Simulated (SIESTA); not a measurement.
# MgSe: 7 runs along one coordinate

System: MgSe (2 atoms in the cell).
Method: Kohn-Sham DFT of a periodic cell, LDA, PseudoDojo 0.4 standard, converted to PSML, no spin polarisation (SIESTA 5.4.2).

The 7 runs differ only in the geometry, by an even scaling of the cell at fixed fractional positions. The structure derives from an entry of the Crystallography Open Database.

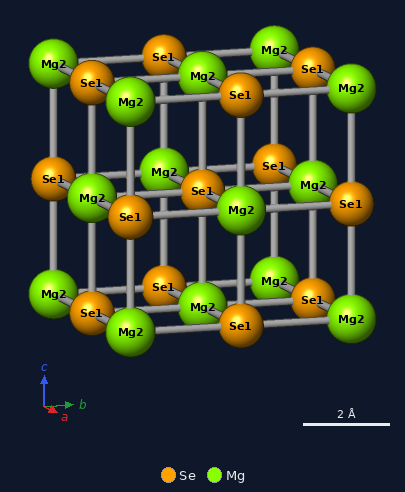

Figure 1. The structure of run 4 (ball-and-stick view of the cell 4 times as large as that of the calculation, set on its symmetry axes, seen slightly off an axis; atoms are numbered from 1 in the order of the input). An atom can appear more than once, as a periodic image.

### Input of run 4
```
SystemName                      MgSe
SystemLabel                     MgSe
NumberOfSpecies                 2
NumberOfAtoms                   2
%block ChemicalSpeciesLabel
  1  34 Se
  2  12 Mg
%endblock ChemicalSpeciesLabel

LatticeConstant                 1.0 Ang
%block LatticeVectors
     0.0000000000     2.7255000000     2.7255000000
     2.7255000000     0.0000000000     2.7255000000
     2.7255000000     2.7255000000     0.0000000000
%endblock LatticeVectors
AtomicCoordinatesFormat         Fractional
%block AtomicCoordinatesAndAtomicSpecies
     0.5000000000     0.5000000000     0.5000000000  1  Se
     0.0000000000     0.0000000000     0.0000000000  2  Mg
%endblock AtomicCoordinatesAndAtomicSpecies

%block kgrid.MonkhorstPack
    8   0   0  0.0
    0   8   0  0.0
    0   0   8  0.0
%endblock kgrid.MonkhorstPack
XC.Functional                   LDA
XC.Authors                      PW92
PAO.BasisSize                   DZP
PAO.EnergyShift                 0.003 Ry
Mesh.Cutoff                     800 Ry
OccupationFunction              FD
ElectronicTemperature           0.05 eV
MaxSCFIterations                120
SCF.MustConverge                false
SCF.Mixer.Method                Pulay
SCF.Mixer.Weight                0.25
SCF.Mixer.History               8
SCF.DM.Tolerance                5.0e-05
SCF.H.Tolerance                 1.0e-03 eV
WriteForces                     true
Charge.Mulliken                 end
%block PAO.Basis
  Se 4
  n=4 0 2
    5.129 0.000
  n=4 1 2
    6.695 0.000
  n=3 2 2
    2.657 0.000
  n=4 2 1
    6.695
  Mg 4
  n=2 0 2
    2.614 0.000
  n=3 0 2
    8.196 0.000
  n=2 1 2
    2.949 0.000
  n=3 1 1
    8.196
%endblock PAO.Basis
```

Command:
```bash
siesta MgSe.fdf > MgSe.out 2>&1
```

Run 2 differs from it as follows:
```diff
-     0.0000000000     2.7255000000     2.7255000000
-     2.7255000000     0.0000000000     2.7255000000
-     2.7255000000     2.7255000000     0.0000000000
+     0.0000000000     2.6886644034     2.6886644034
+     2.6886644034     0.0000000000     2.6886644034
+     2.6886644034     2.6886644034     0.0000000000
```

### Results, with one run withheld

```tsv
run	volume per atom (Å³)	free energy per atom, from the lowest run given (meV)	pressure (GPa)	gap on the mesh (eV)
1	19.031	17.49	4.83	1.85
2	19.436	?	?	?
3	19.841	1.88	1.40	1.79
4	20.246	0.00	0.06	1.76
5	20.651	1.69	−1.30	1.74
6	21.056	6.51	−2.50	1.71
7	21.461	14.16	−3.57	1.68
```

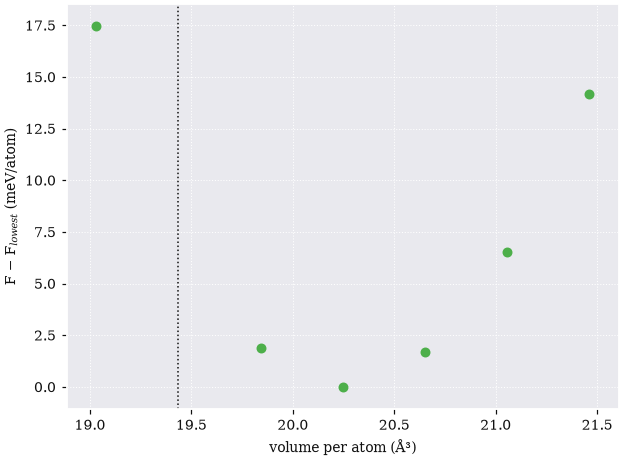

Figure 2. Free energy per atom of the runs given; the dotted line marks run 2.

Estimate the energy of run 2 from the others.

A cubic polynomial in V^(−2/3) (the Birch–Murnaghan form), fitted to the 6 runs given, misses them by at most 0.03 meV per atom. With x = V^(−2/3) − 0.13414 Å⁻², it reads F = 0.14537 − 501.17 x + 5.4034e+05 x² − 24613 x³ (meV per atom). At run 2 it gives 7.55 meV per atom, and the run itself gives 7.60. The slope of the fit gives a pressure −dF/dV of 3.06 GPa there, and the run prints 3.09 GPa. The fit has its minimum at 20.249 Å³ per atom, where V d²F/dV² gives 68.8 GPa: the bulk modulus at this level, since symmetry fixes the shape and the positions. The gap on the mesh goes, without turning, from 1.85 eV in run 1 to 1.68 eV in run 7; run 2 has 1.82 eV. These are gaps of this functional on this mesh, which can miss the band edges; they aren't the measured gap.

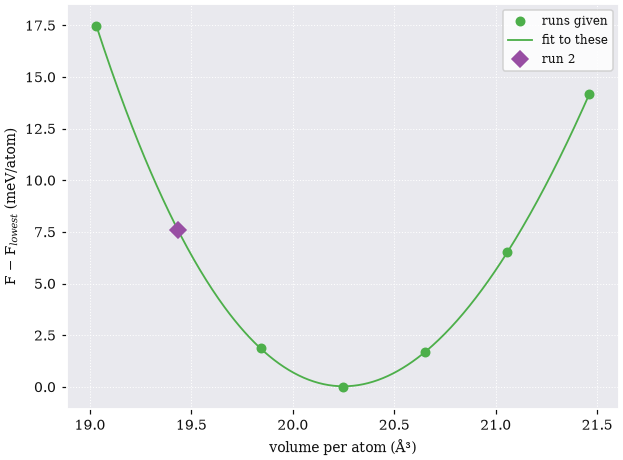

Figure 3. The fit and the withheld run.

### Some lines of the output (run 2)
```
[...]
outcell: Cell volume (Ang**3)        :     38.8723
stepf: Fermi-Dirac step function
siesta: Etot    =     -4911.934969
siesta: FreeEng =     -4911.934969
        iscf     Eharris(eV)        E_KS(eV)     FreeEng(eV)     dDmax    Ef(eV) dHmax(eV)
siesta: E_KS(eV) =            -4912.2353
siesta: E_KS - E_eggbox =     -4912.2353
siesta: Etot    =     -4912.235278
siesta: FreeEng =     -4912.235278
siesta:         Fermi =      -4.517576
siesta: Cell volume =         38.872260 Ang**3
    Orbital volume contribution        =           1.714746 eV
```

Notes: Points of doubt noted for this run: mulliken charges mean little with such far-reaching orbitals. With a small basis of atomic orbitals these values can differ much from converged plane-wave results.

Run times: 7 timed runs behind this (LDA single point; inputs of 2 atoms) took 17 to 21 s of wall time each (median 18 s), on one thread of Intel Xeon 6975P-C (Granite Rapids). The hosts were shared, so the times are rough.
